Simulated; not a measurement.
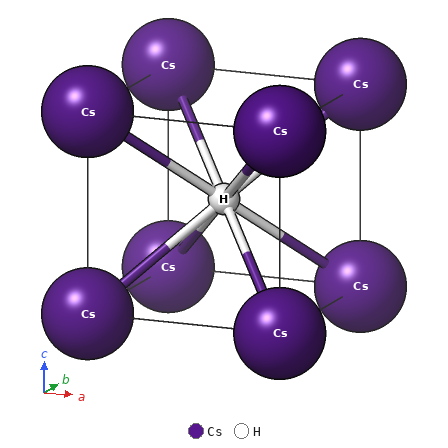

System: CsH, space group Pm-3m (No. 221). The picture shows the conventional cell.

Starting cell:
```cif
data_structure
_symmetry_space_group_name_H-M 'P 1'
_symmetry_Int_Tables_number 1
_cell_length_a 3.8184
_cell_length_b 3.8184
_cell_length_c 3.8184
_cell_angle_alpha 90.000
_cell_angle_beta 90.000
_cell_angle_gamma 90.000
_cell_volume 55.67
loop_
_atom_site_label
_atom_site_type_symbol
_atom_site_fract_x
_atom_site_fract_y
_atom_site_fract_z
_atom_site_occupancy
Cs1 Cs 0.00000 0.00000 0.00000 1
H1 H 0.50000 0.50000 0.50000 1
```

Method: periodic Kohn-Sham DFT of a crystal at fixed atoms, scaled to the stated factor times the given cell; pressure positive in compression. Level: r2SCAN.

- method: all-electron LAPW
- relativity: scalar
- k mesh: 8×8×8
- occupations: Fermi–Dirac
- smearing width: 0.01 eV
- basis error target: 0.5 (meV/atom)
- nucleus: Gaussian

V(given) is 27.84 Å³/atom.

Describe the result: the pressure against V/V(given). The V/V(given) takes the values 0.96, 0.98, 1.00, 1.02, 1.04.

The pressure falls from 0.569 GPa at V/V(given) 0.96 to −0.537 GPa at 1.04, and changes sign near 1.00. The volume at zero pressure from a fit of the pressures is 27.7 Å³/atom. The bulk modulus from that fit is 14 GPa.

| V/V(given) | pressure (GPa) |
| --- | --- |
| 0.96 | 0.569 |
| 0.98 | 0.244 |
| 1.00 | −0.046 |
| 1.02 | −0.305 |
| 1.04 | −0.537 |

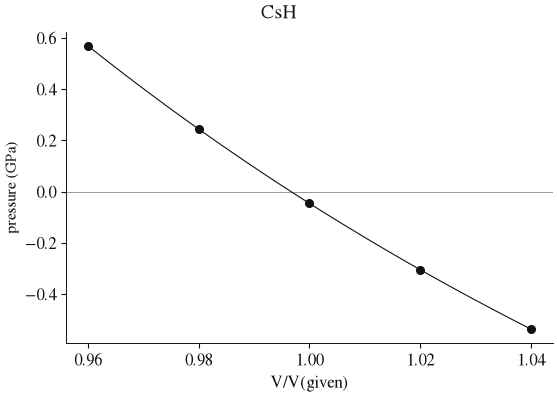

Note: no spin-orbit coupling on heavy atoms.

Run times: 5 timed runs behind this (inputs of 2 atoms) needed 4.6 to 7 s of wall time each (median 4.6 s), on one thread (processor not recorded). Launch command: `dft run input.yaml --threads 1 --pin off --max-ram 2048MiB --backend cpu --events-out ev --progress --plain --runs-dir out`. The program was a development build.
